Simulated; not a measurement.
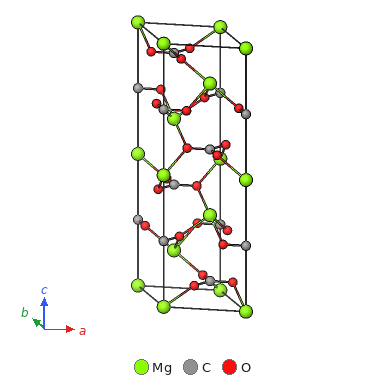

System: MgCO₃, space group R-3c (No. 167). The picture shows the conventional cell.

Structure:
```
CELL_PARAMETERS angstrom
2.31650 1.33743 5.00533
-2.31650 1.33743 5.00533
0.00000 -2.67486 5.00533
ATOMIC_POSITIONS crystal
Mg 0.00000 0.00000 0.00000
Mg 0.50000 0.50000 0.50000
C 0.25000 0.25000 0.25000
C 0.75000 0.75000 0.75000
O 0.52760 0.97240 0.25000
O 0.25000 0.52760 0.97240
O 0.97240 0.25000 0.52760
O 0.47240 0.02760 0.75000
O 0.75000 0.47240 0.02760
O 0.02760 0.75000 0.47240
```

How it was computed, with an electronic-structure code: volume and cell lengths of one structure relaxed by several density functionals; plane waves with PAW datasets, Γ-centred k mesh. All runs: no spin polarisation.

occupations Gaussian; smearing width 0.02 eV.

The space group named is that of the starting cell.

What does the calculation give for the volume by functional? The cases: PBE; PBE+D3(BJ); LDA.

LDA gives 8.903 Å³/atom, PBE+D3(BJ) 9.425 Å³/atom and PBE 9.653 Å³/atom.

| functional | volume (Å³/atom) | gap on the k mesh (eV) |
| --- | --- | --- |
| PBE | 9.653 | 5.028 |
| PBE+D3(BJ) | 9.425 | 5.070 |
| LDA | 8.903 | 5.033 |

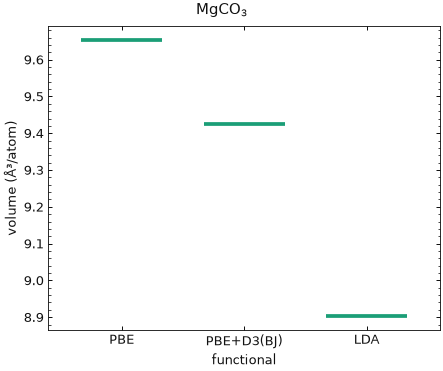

Wall time of the runs with 10 atoms in the input, where recorded: PBE+D3(BJ) cell relaxation, 22 s; PBE cell relaxation, 23 s; LDA cell relaxation, 31 s. They ran on 2 threads of Arm Neoverse V2. Each time covers all that its run computed. The hosts were shared with other jobs. The program was a development build.
